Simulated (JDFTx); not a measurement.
## Run report: CdI2, band-structure run

- system: CdI2 (3 atoms in the cell)
- method: Kohn-Sham DFT of a periodic cell, PBEsol, PseudoDojo-SR-PBEsol-0.4.1-standard, no spin polarisation (JDFTx 1.7.0 (patched build))

The structure derives from an entry of the Crystallography Open Database.

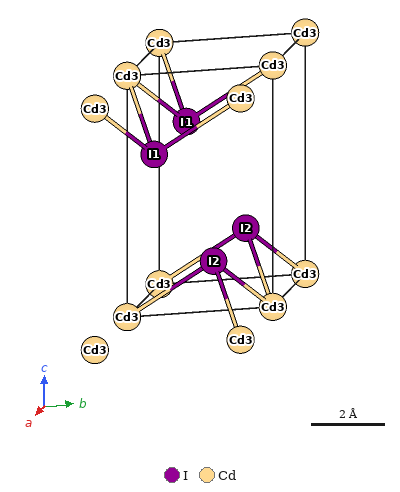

Figure 1. The structure (ball-and-stick view of the cell of the calculation, repeated 2 × 1 × 1, seen slightly off an axis; atoms are numbered from 1 in the order of the input). An atom can appear more than once, as a periodic image.

Input
```
lattice \
    4.2440000000    -2.1220000000     0.0000000000 \
    0.0000000000     3.6754118137     0.0000000000 \
    0.0000000000     0.0000000000     6.8590000000
latt-scale 1.889726124626 1.889726124626 1.889726124626
coords-type Lattice
ion I      0.6666666667     0.3333333333     0.7508000000 1
ion I      0.3333333333     0.6666666667     0.2492000000 1
ion Cd     0.0000000000     0.0000000000     0.0000000000 1

ion-species pseudo/I.upf
ion-species pseudo/Cd.upf
elec-cutoff 51 408
elec-ex-corr gga-PBEsol
elec-smearing Fermi 0.0018374661
elec-n-bands 24
electronic-minimize nIterations 30 energyDiffThreshold 1e-06
davidson-band-ratio 1.3
forces-output-coords Cartesian
include path.kpoints
symmetries none
fix-electron-density run.$VAR

dump-name bands.$VAR
dump End Ecomponents EigStats BandEigs Kpoints Forces
```

File path.kpoints
```
kpoint +0.0000000000 +0.0000000000 +0.0000000000 0.020000000000
kpoint +0.0833333333 +0.0000000000 +0.0000000000 0.020000000000
kpoint +0.1666666667 +0.0000000000 +0.0000000000 0.020000000000
kpoint +0.2500000000 +0.0000000000 +0.0000000000 0.020000000000
kpoint +0.3333333333 +0.0000000000 +0.0000000000 0.020000000000
kpoint +0.4166666667 +0.0000000000 +0.0000000000 0.020000000000
kpoint +0.5000000000 +0.0000000000 +0.0000000000 0.020000000000
kpoint +0.4444444444 +0.1111111111 +0.0000000000 0.020000000000
kpoint +0.3888888889 +0.2222222222 +0.0000000000 0.020000000000
kpoint +0.3333333333 +0.3333333333 +0.0000000000 0.020000000000
kpoint +0.2916666667 +0.2916666667 +0.0000000000 0.020000000000
kpoint +0.2500000000 +0.2500000000 +0.0000000000 0.020000000000
kpoint +0.2083333333 +0.2083333333 +0.0000000000 0.020000000000
kpoint +0.1666666667 +0.1666666667 +0.0000000000 0.020000000000
kpoint +0.1250000000 +0.1250000000 +0.0000000000 0.020000000000
kpoint +0.0833333333 +0.0833333333 +0.0000000000 0.020000000000
kpoint +0.0416666667 +0.0416666667 +0.0000000000 0.020000000000
kpoint +0.0000000000 +0.0000000000 +0.0000000000 0.020000000000
kpoint +0.0000000000 +0.0000000000 +0.1666666667 0.020000000000
kpoint +0.0000000000 +0.0000000000 +0.3333333333 0.020000000000
kpoint +0.0000000000 +0.0000000000 +0.5000000000 0.020000000000
kpoint +0.0714285714 +0.0000000000 +0.5000000000 0.020000000000
kpoint +0.1428571429 +0.0000000000 +0.5000000000 0.020000000000
kpoint +0.2142857143 +0.0000000000 +0.5000000000 0.020000000000
kpoint +0.2857142857 +0.0000000000 +0.5000000000 0.020000000000
kpoint +0.3571428571 +0.0000000000 +0.5000000000 0.020000000000
kpoint +0.4285714286 +0.0000000000 +0.5000000000 0.020000000000
kpoint +0.5000000000 +0.0000000000 +0.5000000000 0.020000000000
kpoint +0.4583333333 +0.0833333333 +0.5000000000 0.020000000000
kpoint +0.4166666667 +0.1666666667 +0.5000000000 0.020000000000
kpoint +0.3750000000 +0.2500000000 +0.5000000000 0.020000000000
kpoint +0.3333333333 +0.3333333333 +0.5000000000 0.020000000000
kpoint +0.2962962963 +0.2962962963 +0.5000000000 0.020000000000
kpoint +0.2592592593 +0.2592592593 +0.5000000000 0.020000000000
kpoint +0.2222222222 +0.2222222222 +0.5000000000 0.020000000000
kpoint +0.1851851852 +0.1851851852 +0.5000000000 0.020000000000
kpoint +0.1481481481 +0.1481481481 +0.5000000000 0.020000000000
kpoint +0.1111111111 +0.1111111111 +0.5000000000 0.020000000000
kpoint +0.0740740741 +0.0740740741 +0.5000000000 0.020000000000
kpoint +0.0370370370 +0.0370370370 +0.5000000000 0.020000000000
kpoint +0.0000000000 +0.0000000000 +0.5000000000 0.020000000000
kpoint +0.5000000000 +0.0000000000 +0.5000000000 0.020000000000
kpoint +0.5000000000 +0.0000000000 +0.3750000000 0.020000000000
kpoint +0.5000000000 +0.0000000000 +0.2500000000 0.020000000000
kpoint +0.5000000000 +0.0000000000 +0.1250000000 0.020000000000
kpoint +0.5000000000 +0.0000000000 +0.0000000000 0.020000000000
kpoint +0.3333333333 +0.3333333333 +0.0000000000 0.020000000000
kpoint +0.3333333333 +0.3333333333 +0.1666666667 0.020000000000
kpoint +0.3333333333 +0.3333333333 +0.3333333333 0.020000000000
kpoint +0.3333333333 +0.3333333333 +0.5000000000 0.020000000000
```

Launch command:
```bash
jdftx -c 1 -i bands.in -o bands.out
```

Output
```
*************** JDFTx 1.7.0 (patched build) ***************

Input parsed successfully to the following command list (including defaults):

basis kpoint-dependent
coords-type Lattice
core-overlap-check vector
coulomb-interaction Periodic
davidson-band-ratio 1.3
dump End Forces BandEigs EigStats Ecomponents Kpoints
dump-name bands.$VAR
elec-cutoff 51 408
elec-eigen-algo Davidson
elec-ex-corr gga-PBEsol
elec-n-bands 24 1
elec-smearing Fermi 0.00183747
electronic-minimize  \
	dirUpdateScheme      FletcherReeves \
	linminMethod         DirUpdateRecommended \
	nIterations          30 \
	history              15 \
	knormThreshold       0 \
	maxThreshold         no \
	energyDiffThreshold  1e-06 \
	nEnergyDiff          2 \
	convergeAll          no \
	alphaTstart          1 \
	alphaTmin            1e-10 \
	updateTestStepSize   yes \
	alphaTreduceFactor   0.1 \
	alphaTincreaseFactor 3 \
	nAlphaAdjustMax      3 \
	wolfeEnergy          0.0001 \
	wolfeGradient        0.9 \
	abortOnFailedStep    no \
	fdTest               no
exchange-regularization WignerSeitzTruncated
fix-electron-density run.$VAR
fluid None
fluid-ex-corr lda-TF lda-PZ
fluid-gummel-loop 10 1.000000e-05
fluid-minimize  \
	dirUpdateScheme      PolakRibiere \
	linminMethod         DirUpdateRecommended \
	nIterations          100 \
	history              15 \
	knormThreshold       0 \
	maxThreshold         no \
	energyDiffThreshold  0 \
	nEnergyDiff          2 \
	convergeAll          no \
	alphaTstart          1 \
	alphaTmin            1e-10 \
	updateTestStepSize   yes \
	alphaTreduceFactor   0.1 \
	alphaTincreaseFactor 3 \
	nAlphaAdjustMax      3 \
	wolfeEnergy          0.0001 \
	wolfeGradient        0.9 \
	abortOnFailedStep    no \
	fdTest               no
fluid-solvent H2O 55.338 ScalarEOS \
	epsBulk 78.4 \
	pMol 0.92466 \
	epsInf 1.77 \
	Pvap 1.06736e-10 \
	sigmaBulk 4.62e-05 \
	Rvdw 2.61727 \
	Res 1.42 \
	tauNuc 343133 \
	poleEl 15 7 1
forces-output-coords Cartesian
ion I   0.666666666700000   0.333333333300000   0.750800000000000 1
ion I   0.333333333300000   0.666666666700000   0.249200000000000 1
ion Cd   0.000000000000000   0.000000000000000   0.000000000000000 1
ion-species pseudo/I.upf
ion-species pseudo/Cd.upf
ion-width 0
ionic-minimize  \
	dirUpdateScheme      L-BFGS \
	linminMethod         DirUpdateRecommended \
	nIterations          0 \
	history              15 \
	knormThreshold       0.0001 \
	maxThreshold         no \
	energyDiffThreshold  1e-06 \
	nEnergyDiff          2 \
	convergeAll          no \
	alphaTstart          1 \
	alphaTmin            1e-10 \
	updateTestStepSize   yes \
	alphaTreduceFactor   0.1 \
	alphaTincreaseFactor 3 \
	nAlphaAdjustMax      3 \
	wolfeEnergy          0.0001 \
	wolfeGradient        0.9 \
	abortOnFailedStep    no \
	fdTest               no
kpoint   0.000000000000   0.000000000000   0.000000000000  0.02000000000000
kpoint   0.083333333300   0.000000000000   0.000000000000  0.02000000000000
kpoint   0.166666666700   0.000000000000   0.000000000000  0.02000000000000
kpoint   0.250000000000   0.000000000000   0.000000000000  0.02000000000000
kpoint   0.333333333300   0.000000000000   0.000000000000  0.02000000000000
kpoint   0.416666666700   0.000000000000   0.000000000000  0.02000000000000
kpoint   0.500000000000   0.000000000000   0.000000000000  0.02000000000000
kpoint   0.444444444400   0.111111111100   0.000000000000  0.02000000000000
kpoint   0.388888888900   0.222222222200   0.000000000000  0.02000000000000
kpoint   0.333333333300   0.333333333300   0.000000000000  0.02000000000000
kpoint   0.291666666700   0.291666666700   0.000000000000  0.02000000000000
kpoint   0.250000000000   0.250000000000   0.000000000000  0.02000000000000
kpoint   0.208333333300   0.208333333300   0.000000000000  0.02000000000000
kpoint   0.166666666700   0.166666666700   0.000000000000  0.02000000000000
kpoint   0.125000000000   0.125000000000   0.000000000000  0.02000000000000
kpoint   0.083333333300   0.083333333300   0.000000000000  0.02000000000000
kpoint   0.041666666700   0.041666666700   0.000000000000  0.02000000000000
kpoint   0.000000000000   0.000000000000   0.000000000000  0.02000000000000
kpoint   0.000000000000   0.000000000000   0.166666666700  0.02000000000000
kpoint   0.000000000000   0.000000000000   0.333333333300  0.02000000000000
kpoint   0.000000000000   0.000000000000   0.500000000000  0.02000000000000
kpoint   0.071428571400   0.000000000000   0.500000000000  0.02000000000000
kpoint   0.142857142900   0.000000000000   0.500000000000  0.02000000000000
kpoint   0.214285714300   0.000000000000   0.500000000000  0.02000000000000
kpoint   0.285714285700   0.000000000000   0.500000000000  0.02000000000000
kpoint   0.357142857100   0.000000000000   0.500000000000  0.02000000000000
kpoint   0.428571428600   0.000000000000   0.500000000000  0.02000000000000
kpoint   0.500000000000   0.000000000000   0.500000000000  0.02000000000000
kpoint   0.458333333300   0.083333333300   0.500000000000  0.02000000000000
kpoint   0.416666666700   0.166666666700   0.500000000000  0.02000000000000
kpoint   0.375000000000   0.250000000000   0.500000000000  0.02000000000000
kpoint   0.333333333300   0.333333333300   0.500000000000  0.02000000000000
kpoint   0.296296296300   0.296296296300   0.500000000000  0.02000000000000
kpoint   0.259259259300   0.259259259300   0.500000000000  0.02000000000000
kpoint   0.222222222200   0.222222222200   0.500000000000  0.02000000000000
kpoint   0.185185185200   0.185185185200   0.500000000000  0.02000000000000
kpoint   0.148148148100   0.148148148100   0.500000000000  0.02000000000000
kpoint   0.111111111100   0.111111111100   0.500000000000  0.02000000000000
kpoint   0.074074074100   0.074074074100   0.500000000000  0.02000000000000
kpoint   0.037037037000   0.037037037000   0.500000000000  0.02000000000000
kpoint   0.000000000000   0.000000000000   0.500000000000  0.02000000000000
kpoint   0.500000000000   0.000000000000   0.500000000000  0.02000000000000
kpoint   0.500000000000   0.000000000000   0.375000000000  0.02000000000000
kpoint   0.500000000000   0.000000000000   0.250000000000  0.02000000000000
kpoint   0.500000000000   0.000000000000   0.125000000000  0.02000000000000
kpoint   0.500000000000   0.000000000000   0.000000000000  0.02000000000000
kpoint   0.333333333300   0.333333333300   0.000000000000  0.02000000000000
kpoint   0.333333333300   0.333333333300   0.166666666700  0.02000000000000
kpoint   0.333333333300   0.333333333300   0.333333333300  0.02000000000000
kpoint   0.333333333300   0.333333333300   0.500000000000  0.02000000000000
kpoint-folding 1 1 1
latt-move-scale 1 1 1
latt-scale 1.88973 1.88973 1.88973
lattice  \
	   4.244000000000000   -2.122000000000000    0.000000000000000  \
	   0.000000000000000    3.675411813699999    0.000000000000000  \
	   0.000000000000000    0.000000000000000    6.859000000000000
lattice-minimize  \
	dirUpdateScheme      L-BFGS \
	linminMethod         DirUpdateRecommended \
	nIterations          0 \
	history              15 \
	knormThreshold       0 \
	maxThreshold         no \
	energyDiffThreshold  1e-06 \
	nEnergyDiff          2 \
	convergeAll          no \
	alphaTstart          1 \
	alphaTmin            1e-10 \
	updateTestStepSize   yes \
	alphaTreduceFactor   0.1 \
	alphaTincreaseFactor 3 \
	nAlphaAdjustMax      3 \
	wolfeEnergy          0.0001 \
	wolfeGradient        0.9 \
	abortOnFailedStep    no \
	fdTest               no
lcao-params -1 1e-06 0.00183747
pcm-variant GLSSA13
perturb-minimize  \
	nIterations            0 \
	algorithm              MINRES \
	residualTol            0.0001 \
	residualDiffThreshold  0.0001 \
	CGBypass               no \
	recomputeResidual      no
spintype no-spin
subspace-rotation-factor 1 yes
symmetries none
symmetry-threshold 0.0001

Applied RMS atom displacement 0 bohrs to make symmetries exact.

---------- Initializing the Grid ----------
R =
[         8.02        -4.01            0  ]
[            0      6.94552            0  ]
[            0            0      12.9616  ]
unit cell volume = 722.003
G =
[    0.78344   0.452319         -0  ]
[          0   0.904638          0  ]
[          0         -0   0.484753  ]
Minimum fftbox size, Smin = [  76  76  120  ]
Chosen fftbox size, S = [  80  80  120  ]

---------- Initializing tighter grid for wavefunction operations ----------
R =
[         8.02        -4.01            0  ]
[            0      6.94552            0  ]
[            0            0      12.9616  ]
unit cell volume = 722.003
G =
[    0.78344   0.452319         -0  ]
[          0   0.904638          0  ]
[          0         -0   0.484753  ]
Minimum fftbox size, Smin = [  52  52  84  ]
Chosen fftbox size, S = [  54  54  84  ]

---------- Exchange Correlation functional ----------
Initalized PBEsol GGA exchange.
Initalized PBEsol GGA correlation.

---------- Setting up pseudopotentials ----------
Width of ionic core gaussian charges (only for fluid interactions / plotting) set to 0

Reading pseudopotential file 'pseudo/I.upf':
  'I' pseudopotential, 'PBESOL' functional
  Generated using ONCVPSP code by D. R. Hamann
  7 valence electrons, 2 orbitals, 6 projectors, 1001 radial grid points, with lMax = 2
    5S    l: 0   occupation:  2.0   eigenvalue: -0.641221
    5P    l: 1   occupation:  5.0   eigenvalue: -0.260836
  Core radius for overlap checks: 2.24 bohrs.

Reading pseudopotential file 'pseudo/Cd.upf':
  'Cd' pseudopotential, 'PBESOL' functional
  Generated using ONCVPSP code by D. R. Hamann
  20 valence electrons, 4 orbitals, 6 projectors, 1001 radial grid points, with lMax = 2
    4S    l: 0   occupation:  2.0   eigenvalue: -3.888393
    4P    l: 1   occupation:  6.0   eigenvalue: -2.458287
    4D    l: 2   occupation: 10.0   eigenvalue: -0.431057
    5S    l: 0   occupation:  2.0   eigenvalue: -0.209481
  Core radius for overlap checks: 1.32 bohrs.

Initialized 2 species with 3 total atoms.

Folded 50 k-points by 1x1x1 to 50 k-points.

---------- Setting up k-points, bands, fillings ----------
No reducable k-points.
Computing the number of bands and number of electrons
Calculating initial fillings.
nElectrons:  34.000000   nBands: 24   nStates: 50

----- Setting up reduced wavefunction bases (one per k-point) -----
average nbasis = 12557.960 , ideal nbasis = 12559.954

---------- Setting up ewald sum ----------
Optimum gaussian width for ewald sums = 2.980136 bohr.
Real space sum over 1521 unit cells with max indices [  6  6  4  ]
Reciprocal space sum over 2873 terms with max indices [  6  6  8  ]

---------- Allocating electronic variables ----------
Reading n from file 'run.n' ... done
Initializing wave functions:  linear combination of atomic orbitals
Note: number of bands (24) exceeds available atomic orbitals (18)

----------- Band structure minimization -------------
Minimization will be done independently for each quantum number.

---- Minimization of quantum number:     0  [ +0.0000000 +0.0000000 +0.0000000 ]  0.040000000 ----
BandDavidson: Iter:   0  Eband: -0.238368009223632
BandDavidson: Iter:   1  Eband: -0.279976451539971  dEband: -4.160844e-02
BandDavidson: Iter:   2  Eband: -0.288246439918142  dEband: -8.269988e-03
BandDavidson: Iter:   3  Eband: -0.289868881660375  dEband: -1.622442e-03
[... 669 lines of inner loops ...]
BandDavidson: Iter:   9  Eband: -0.297143512547104  dEband: -1.072334e-06
BandDavidson: Iter:  10  Eband: -0.297144004238033  dEband: -4.916909e-07
BandDavidson: Converged (dEband<1.000000e-06)
	FillingsUpdate:  mu: +0.214100573  nElectrons: 34.000000

Dumping 'bands.eigStats' ...
	eMin: -3.556357 at state 18 ( [ +0.000000 +0.000000 +0.166667 ] spin 0 )
	HOMO: +0.170871 at state 20 ( [ +0.000000 +0.000000 +0.500000 ] spin 0 )
	mu  : +0.214101
	LUMO: +0.255426 at state 42 ( [ +0.500000 +0.000000 +0.375000 ] spin 0 )
	eMax: +0.547973 at state 43 ( [ +0.500000 +0.000000 +0.250000 ] spin 0 )
	HOMO-LUMO gap: +0.084555
	Optical gap  : +0.091563 at state 17 ( [ +0.000000 +0.000000 +0.000000 ] spin 0 )
Done!
```

Key numbers

```json
{"quantity": "outcome", "value": "converged"}
{"quantity": "space group (tolerance 0.01 Å)", "value": "P-3m1 (164)"}
{"quantity": "electrons treated", "value": "34"}
{"quantity": "gap on the band path", "value": "2.30 eV"}
{"quantity": "hardware", "value": "1 thread of Arm Neoverse V1, 24 GiB of memory available, shared host"}
{"quantity": "wall time", "value": "2.9 min"}
{"quantity": "peak memory", "value": "0.4 GiB"}
```

Remarks

Points of doubt noted for this run: coarse mesh. The k-point mesh may be coarse for a cell of this size, so the results may not be converged.
